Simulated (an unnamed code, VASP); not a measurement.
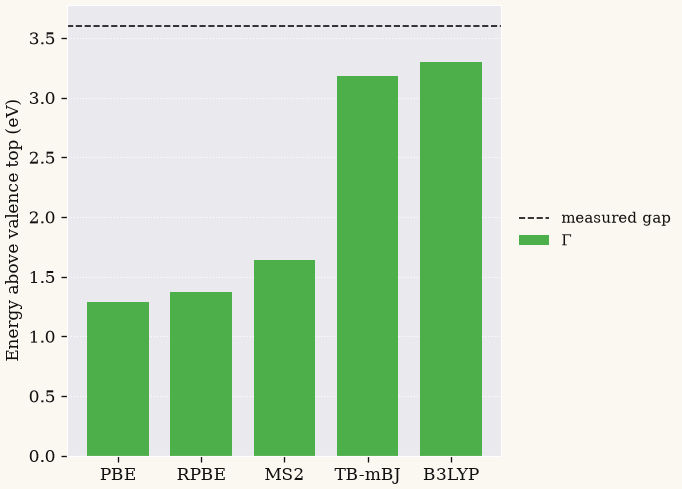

Lowest conduction level at Γ, counted from the valence-band top at Γ, by several methods on one cell of rutile-type SnO2, space group P4_2/mnm (No. 136), 6 atoms in the cell; a = 4.738 Å, c = 3.187 Å (tetragonal axes). All runs are without spin-orbit coupling and carry no moments. The cell is at 11 GPa in PBE. The dashed line is the measured gap, 3.60 eV (doi:10.3390/ma12142315).

| method | program | Γ (eV) |
| --- | --- | --- |
| PBE | unnamed code | 1.29 |
| RPBE | unnamed code | 1.37 |
| MS2 | VASP | 1.64 |
| TB-mBJ | VASP | 3.18 |
| B3LYP | unnamed code | 3.30 |

**Estimate the HSE06 values. It was run as: HSE06, unnamed-code PAW, 4×4×6 k mesh, 420 eV cutoff, Fermi-Dirac smearing of 0.05 eV (unnamed code).**

HSE06 gives 3.04 eV at Γ, which is +1.75 eV from PBE at Γ.

**How far does each method lie from the measured gap?**

The misses are −2.31 eV for PBE, −2.23 eV for RPBE, −1.96 eV for MS2, −0.56 eV for HSE06, −0.42 eV for TB-mBJ and −0.30 eV for B3LYP. The measured value also holds zero-point and thermal shifts and spin-orbit coupling, which these runs lack.

**How do the methods rank at Γ?**

From low to high: PBE 1.29, RPBE 1.37, MS2 1.64, HSE06 3.04, TB-mBJ 3.18, B3LYP 3.30 eV. Too close to rank are HSE06 against TB-mBJ (different programs, potentials, meshes and cutoffs) and TB-mBJ against B3LYP (different programs, potentials, meshes and cutoffs).

Settings. PBE: unnamed-code PAW earlier set, 6×6×8 k mesh, 900 eV cutoff, Fermi-Dirac smearing of 0.05 eV (unnamed code). RPBE: RPBE with D4 dispersion, unnamed-code PAW, 6×6×8 k mesh, 420 eV cutoff, Fermi-Dirac smearing of 0.05 eV (unnamed code). MS2: VASP PAW PBE potentials, release 64 (Sn_d, O), 6×6×8 k mesh, 520 eV cutoff, Fermi-Dirac smearing of 0.05 eV (VASP 6.6.1). TB-mBJ: VASP PAW PBE potentials, release 64 (Sn_d, O), 6×6×8 k mesh, 520 eV cutoff, Fermi-Dirac smearing of 0.05 eV (VASP 6.6.1). B3LYP: unnamed-code PAW, 3×3×5 k mesh, 420 eV cutoff, Fermi-Dirac smearing of 0.05 eV (unnamed code).

These are six of the 23 methods that were run on this cell. The runs come from different programs and meshes, which adds differences of its own. RPBE, MS2, HSE06, TB-mBJ and B3LYP: the PAW data sets were made with another functional. LDA, GGA and most meta-GGA functionals understate gaps. TB-mBJ: this is a model potential built to give gaps, with no total energy. B3LYP: the k mesh is coarse, so the values aren't converged, least of all with exact exchange.

Wall times: RPBE+D4 single point in the unnamed code, 1.3 s on 2 threads; PBE band structure in the unnamed code, 33 s on 2 threads; B3LYP single point in the unnamed code, 52 s on 2 threads; HSE06 band structure in the unnamed code, 75 s on one NVIDIA H100 GPU, with 2 threads. They ran on 1 to 2 threads of various AMD EPYC, Arm Neoverse and Intel Xeon processors, plus one NVIDIA H100 GPU for one of the runs. Each time covers all that its run computed. The hosts were shared, and the unnamed code was a development build.
